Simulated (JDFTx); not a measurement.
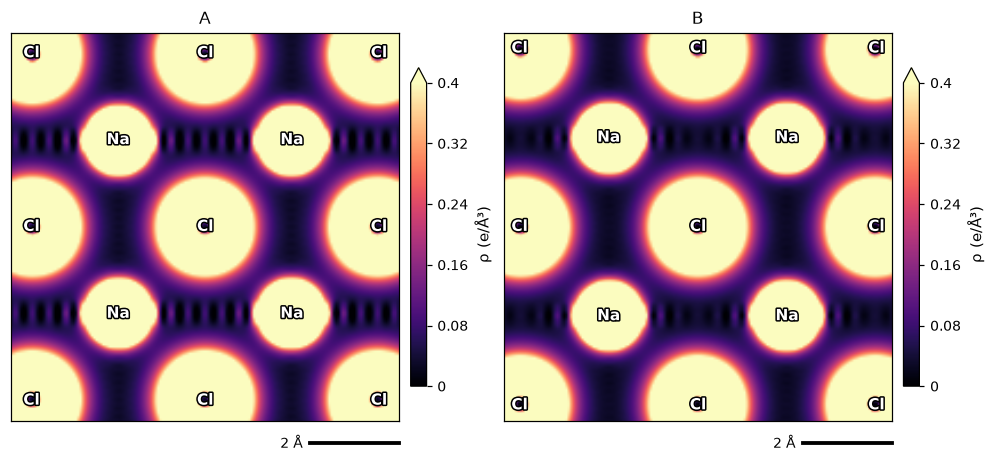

NaCl. The valence electron density of two cells that differ in size, on the (101) plane of each (indices in the axes of the calculation cell), at one length scale and on one colour scale: B has 22.7 Å³ an atom and A 20.9.

Method: JDFTx, Kohn-Sham DFT of a periodic cell, PBE, PseudoDojo-SR-PBE-0.5-standard.

Core electrons are replaced by pseudopotentials, and the valence fields are smoothed inside the atomic spheres.

The larger cell:

```xyz
2
Lattice="0.0000 2.8308 2.8308 2.8308 0.0000 2.8308 2.8308 2.8308 0.0000" Properties=species:S:1:pos:R:3 pbc="T T T"
Cl    2.8308    2.8308    2.8308
Na    0.0000    0.0000    0.0000
```

The smaller cell: a = 3.898 Å, b = 3.898 Å, c = 3.898 Å, α = 60.00°, β = 60.00°, γ = 60.00°.

Question: What changes from the larger cell to the smaller?

Answer: From the larger cell to the smaller, the shortest Na–Cl contact goes from 2.83 to 2.76 Å, and the density at its midpoint from 0.13 to 0.15 e/Å³; the pressure goes from 0.5 to 2.9 GPa; the Kohn–Sham gap goes from 5.1 eV to 5.4 eV.

Two timed runs behind this (PBE equation of state; inputs of 2 atoms) took 76 s of wall time each, on one thread of Arm Neoverse V2. Launch command: `jdftx -c 1 -i NaCl.in -o NaCl.out`. The hosts were shared with other jobs.
